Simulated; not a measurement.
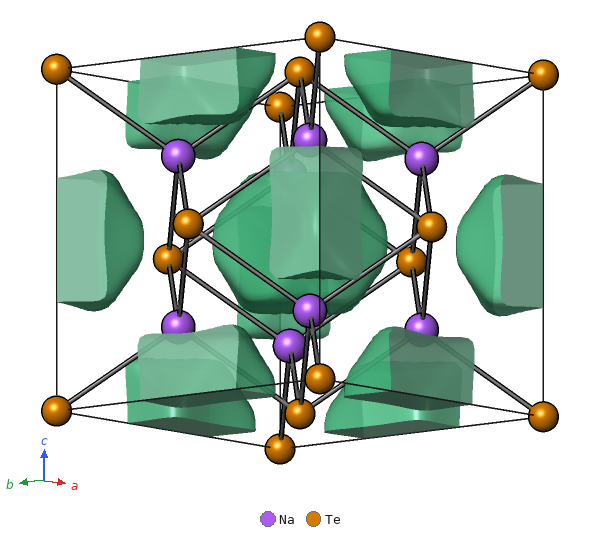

Crystal voids of Na$_{2}$Te (Fm-3m): the green surface encloses the regions where the procrystal electron density, the sum of the densities of spherically averaged neutral Hartree-Fock atoms, is below 0.005 e/bohr³ (1×1×1 cells, view from a free direction). No self-consistent density enters. Pale faces close the region where the drawn box cuts it. From Rb on the atoms have core potentials, so only their outer electrons count. The usual level for crystal voids is 0.002 e/bohr³; this crystal has almost no region below it, so a higher level is used, which marks the interstitial space of lowest density.

Source of the atomic positions: the geometry relaxed with DFT PBE+D3(BJ), scalar-relativistic, plane waves, PAW.

```
CELL_PARAMETERS angstrom
7.17228 0.00000 0.00000
0.00000 7.17228 0.00000
0.00000 0.00000 7.17228
ATOMIC_POSITIONS crystal
Na 0.25000 0.75000 0.75000
Na 0.25000 0.25000 0.75000
Te 0.00000 0.00000 0.00000
Na 0.25000 0.25000 0.25000
Na 0.25000 0.75000 0.25000
Te 0.00000 0.50000 0.50000
Na 0.75000 0.75000 0.25000
Na 0.75000 0.25000 0.25000
Te 0.50000 0.00000 0.50000
Na 0.75000 0.25000 0.75000
Na 0.75000 0.75000 0.75000
Te 0.50000 0.50000 0.00000
```

### What share of the cell is void by this measure?

The voids take about 20 % of the cell (75 Å³ of 369.0 Å³) and are bounded by about 150 Å² of surface per cell.

### Are the voids connected in the whole crystal?

They are isolated pockets that do not connect across cells.

### How low does the density fall, and where?

To about 0.0027 e/bohr³ near 0.00, 0.00, 0.50 (fractional), 3.1 Å from the nearest nucleus.

### At what density do the voids first join through the crystal?

At about 0.0056 e/bohr³, as a three-dimensional network.

The PBE+D3(BJ) cell relaxation behind this (3 atoms in its input) took 6.8 s of wall time on one thread of Arm Neoverse V1, with a peak memory of 0.37 GiB. The command was `dft run input.yaml --threads 1 --pin off --max-ram 2048MiB --backend cpu --events-out ev --progress --plain --runs-dir out`. The host was shared with other jobs. The program was a development build.
